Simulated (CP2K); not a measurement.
**A series of single points on Ni**

System: Ni (Im-3m, 1 atom in the cell).
Method: Kohn-Sham DFT of a periodic cell, LDA, GTH-PADE with UZH-TZVP basis (short-range sets on d metals), spin-polarised (CP2K 2026.2).

The 6 runs differ only in the geometry, by an even scaling of the cell at fixed fractional positions. The structure derives from a Materials Project entry.

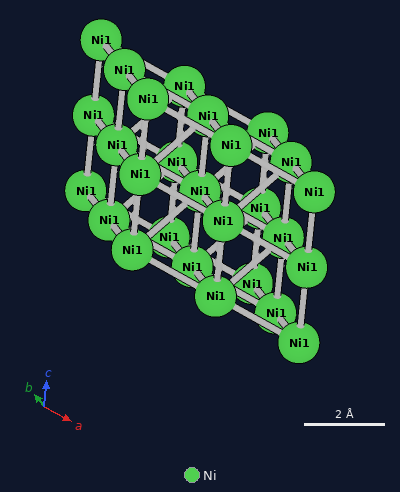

Figure 1. The structure of run 4 (ball-and-stick view of the cell of the calculation, repeated 2 × 2 × 2, seen slightly off an axis; atoms are numbered from 1 in the order of the input). An atom can appear more than once, as a periodic image.

## Input of run 4
```
&GLOBAL
  PROJECT ni_eos
  RUN_TYPE ENERGY_FORCE
  PRINT_LEVEL LOW
&END GLOBAL
&FORCE_EVAL
  METHOD QS
  STRESS_TENSOR ANALYTICAL
  &DFT
    BASIS_SET_FILE_NAME BASIS_MOLOPT_UCL
    POTENTIAL_FILE_NAME GTH_POTENTIALS
    UKS T
    MULTIPLICITY 3
    WFN_RESTART_FILE_NAME previous-RESTART.kp
    &MGRID
      CUTOFF 600
      REL_CUTOFF 60
      NGRIDS 5
    &END MGRID
    &QS
      METHOD GPW
      EPS_DEFAULT 1.0E-10
    &END QS
    &KPOINTS
      SCHEME MONKHORST-PACK 13 13 13
      GAMMA_CENTERED T
      SYMMETRY T
      SYMMETRY_BACKEND SPGLIB
    &END KPOINTS
    &SCF
      SCF_GUESS RESTART
      EPS_SCF 1.0E-6
      MAX_SCF 150
      ADDED_MOS 11 13
      CHOLESKY OFF
      EPS_EIGVAL 1.0E-7
      &DIAGONALIZATION ON
        ALGORITHM STANDARD
      &END DIAGONALIZATION
      &MIXING ON
        METHOD PULAY_MIXING
        ALPHA 0.4
        BETA 1.5
        NBUFFER 6
      &END MIXING
      &SMEAR ON
        METHOD FERMI_DIRAC
        ELECTRONIC_TEMPERATURE [K] 580.226
      &END SMEAR
    &END SCF
    &XC
      &XC_FUNCTIONAL
        &LDA_X
        &END LDA_X
        &LDA_C_PW
        &END LDA_C_PW
      &END XC_FUNCTIONAL
    &END XC
    &PRINT
      &KPOINTS ON
      &END KPOINTS
      &MULLIKEN ON
      &END MULLIKEN
      &MO ON
        ENERGIES T
        OCCUPATION_NUMBERS T
        &EACH
          QS_SCF 0
        &END EACH
        ADD_LAST NUMERIC
      &END MO
    &END PRINT
  &END DFT
  &SUBSYS
    &CELL
      A 2.4125379168 0.0000000000 0.0000000000
      B -0.8041793056 2.2745625611 0.0000000000
      C -0.8041793056 -1.1372812805 1.9698289604
      PERIODIC XYZ
    &END CELL
    &COORD
      Ni  0.0000000000 0.0000000000 0.0000000000
    &END COORD
    &KIND Ni
      BASIS_SET TZVP-MOLOPT-SR-GTH-q18
      POTENTIAL GTH-PADE-q18
      MAGNETIZATION 1.0
    &END KIND
    &PRINT
      &ATOMIC_COORDINATES ON
      &END ATOMIC_COORDINATES
      &CELL ON
      &END CELL
    &END PRINT
  &END SUBSYS
  &PRINT
    &FORCES ON
    &END FORCES
    &STRESS_TENSOR ON
    &END STRESS_TENSOR
  &END PRINT
&END FORCE_EVAL
```

Command:
```bash
OMP_NUM_THREADS=1 cp2k.psmp -i ni_eos.inp -o ni_eos.out
```

Lattice vectors (Å) and fractional positions of run 4:
```
   2.412538    0.000000    0.000000
  -0.804179    2.274563    0.000000
  -0.804179   -1.137281    1.969829
Ni  0.000000  0.000000  0.000000
```

Run 2 differs from it as follows:
```diff
-      A 2.4125379168 0.0000000000 0.0000000000
-      B -0.8041793056 2.2745625611 0.0000000000
-      C -0.8041793056 -1.1372812805 1.9698289604
+      A 2.3642741550 0.0000000000 0.0000000000
+      B -0.7880913850 2.2290590501 0.0000000000
+      C -0.7880913850 -1.1145295250 1.9304217639
```

## Results, with one run withheld

| run | volume per atom (Å³) | free energy per atom, from the lowest run given (meV) | pressure (GPa) |
| --- | --- | --- | --- |
| 1 | 9.962 | 0.00 | 2.64 |
| 2 | 10.174 | ? | ? |
| 3 | 10.385 | 7.05 | −7.57 |
| 4 | 10.809 | 38.13 | −15.60 |
| 5 | 11.021 | 61.02 | −18.94 |
| 6 | 11.233 | 88.11 | −21.89 |

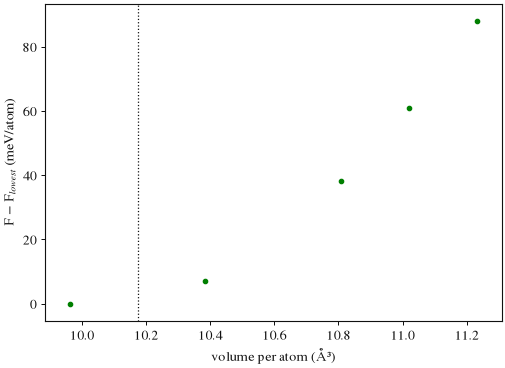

Figure 2. Free energy per atom of the runs given; the dotted line marks run 2.

Fit the runs given and predict run 2.

A cubic polynomial in V^(−2/3) (the Birch–Murnaghan form), fitted to the 5 runs given, misses them by at most 0.01 meV per atom. With x = V^(−2/3) − 0.20639 Å⁻², it reads F = 25.231 − 6330.8 x + 3.7958e+05 x² + 6.3471e+05 x³ (meV per atom). At run 2 it gives 0.18 meV per atom, and the run itself gives 0.15. The slope of the fit gives a pressure −dF/dV of −2.78 GPa there, and the run prints −2.76 GPa. The fit has its minimum at 10.062 Å³ per atom, where V d²F/dV² gives 257 GPa: the bulk modulus at this level, since symmetry fixes the shape and the positions.

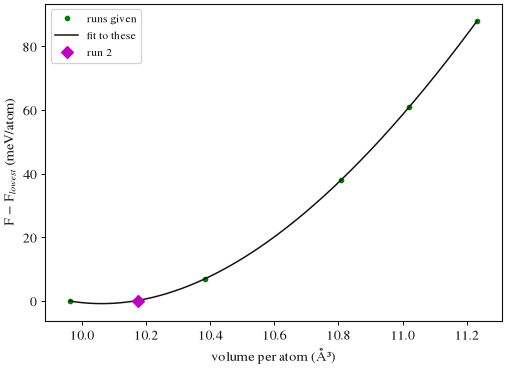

Figure 3. The fit and the withheld run.

## Some lines of the output (run 2)
```
[...]
 CELL| Volume [angstrom^3]:                                            10.173529
 CELL_REF| Volume [angstrom^3]:                                        10.173529
                        Smear method:                                FERMI_DIRAC
  Step     Update method      Time    Convergence         Total energy    Change
  Fermi energy:                                                 0.49539194377302
  Total energy:                                              -169.23996623001807
  Total energy (extrapolated to T->0):                       -169.23969193196854
 MO| E(Fermi):            0.495392 a.u.         13.480300 eV
```

Timing: 6 timed runs behind this (LDA single point) took 3 to 3.7 min of wall time each (median 3.2 min), on one thread of AMD EPYC 7R32 (Zen 2). The hosts were shared, so the times are rough.
